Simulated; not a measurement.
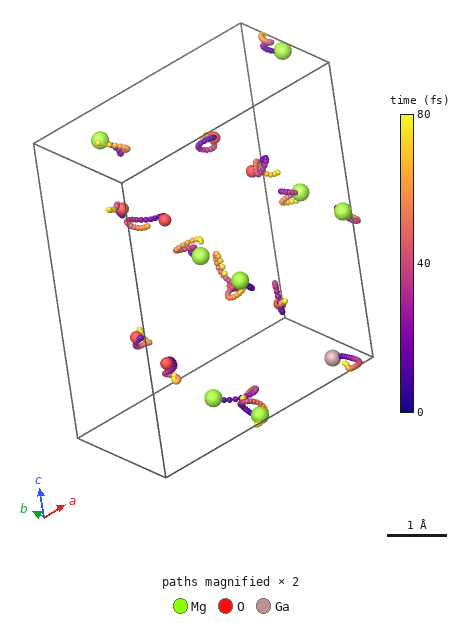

A Born-Oppenheimer molecular dynamics run of MgO with an interstitial Ga (17 atoms in the cell), 80 fs long. It starts from the last geometry of an earlier run, with fresh velocities. Dots mark each atom's position at evenly spaced times, coloured by time; spheres stand at the starting positions. The excursions are magnified 2 times. Seen slightly off an axis in the reduced simulation cell.

These are results of DFT PBEsol, scalar-relativistic, plane waves, PAW, not measurements. Set-up: plane-wave cutoff 420 eV; k-point mesh 2 × 2 × 2; Fermi-Dirac smearing 0.05 eV; spin collinear; low-accuracy preset; Nosé-Hoover thermostat (NVT); set temperature 840 K; time step 1 fs; thermostat time 200.0 fs.

What do the traces tell about the motion?

In the second half of the run the atoms are, in the root-mean-square, this far from where they began (common drift taken out): Ga 0.26 Å, Mg 0.19 Å, O 0.17 Å. The run lasts only 80 fs, too short to tell vibration from diffusion. The mean temperature in the second half is 749 K (standard deviation 99 K). The potential energy is still drifting at the end, so the run hasn't reached equilibrium. The potential energy in the second half lies on average 11.6 meV per atom above the first frame. The conserved quantity stays between −0.18 and 0.14 meV per atom of its start. A straight-line fit has a slope that amounts to −0.018 meV per atom over 80 fs (under 0.1 % of the mean kinetic energy), and the ripple about it is 0.5 % of the kinetic energy's fluctuation. With a drift under 2 % and a ripple under 7 %, the integration is accurate.

Limits of the set-up: the k-point mesh is coarse for a cell with partly filled bands; the program's low-accuracy preset was used; the periodic images lie only 5.5 Å apart, so the values are limited by the cell's size.

The run took 19 min on 1 thread of Arm Neoverse V1, with other jobs on the host, peak memory 0.47 GiB.

PAW datasets: the set soft_1.
